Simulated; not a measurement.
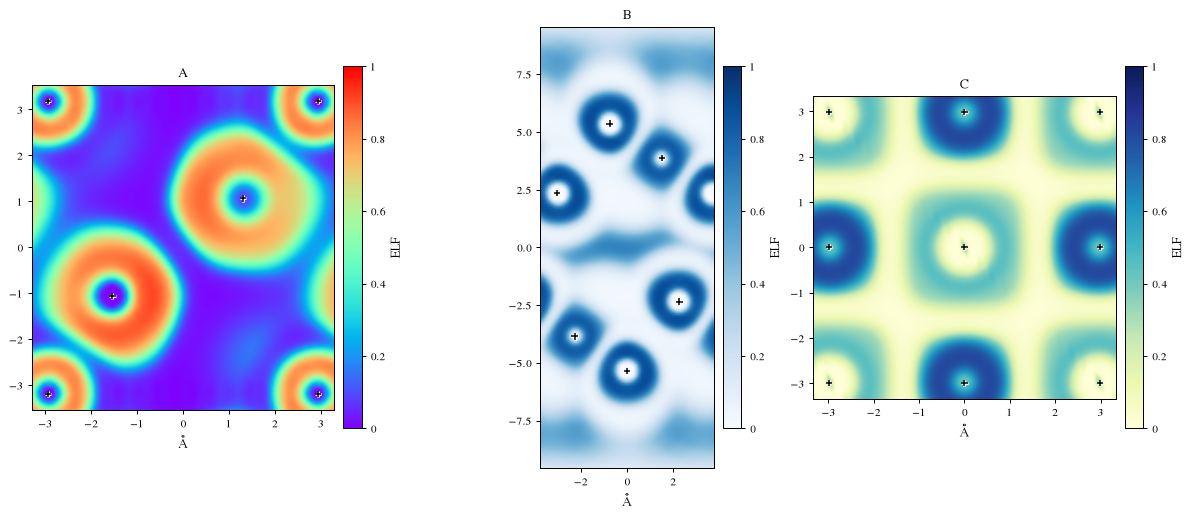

The ELF of 3 systems, each on a plane through atoms (crosses mark nuclei in the plane).

Method: DFT PBE+D3(BJ), scalar-relativistic, plane waves, PAW.

System 1: Ba₂N (slab), the (110) plane of the calculation cell, a cut from vacuum to vacuum. 

```xyz
6
Lattice="3.9313 0.0000 0.0000 -1.9657 3.4046 0.0000 0.0000 0.0000 23.5258" Properties=species:S:1:pos:R:3 pbc="T T T"
Ba    0.0000    0.0000    4.5000
N     1.9657    1.1349    6.0064
Ba    0.0000    2.2698    7.5130
Ba    1.3105    1.5132   12.2129
N    -0.6552    2.6481   13.7193
Ba    3.2761    0.3783   15.2259
```

System 2: TlF, the (100) plane of the conventional cell. Space group Fm-3m.

System 3: ZrSeS, the (110) plane of the conventional cell. Space group P3m1; a structure from a database of computed crystals, not necessarily the ambient phase.

Question: Which map belongs to which system?

Answer: Panel A is system 3, ZrSeS: the plane holds Zr, Se and S. Zr–S (2.55 Å): the ELF peaks at about 0.85 in the valence shell of S, 0.8 Å from its nucleus, and is about 0.40 at the midpoint. Panel B is system 1, Ba₂N: the plane holds Ba and N. Ba–N (2.72 Å): the ELF is about 0.20 at the midpoint (no localised pair shows between them). Panel C is system 2, TlF: the plane holds Tl and F. Tl–F (2.99 Å): the ELF is about 0.10 at the midpoint; no localised pair shows between them.

Wall time of the runs: PBE+D3(BJ) single point (6 atoms), 26 s; PBE+D3(BJ) cell relaxation (2 runs, 2 to 3 atoms), 6.9 s to 1.8 min each. They ran on one thread of Arm Neoverse V1 or Arm Neoverse V2. Each time covers all that its run computed. The hosts were shared, so the times are rough. The program was a development build.
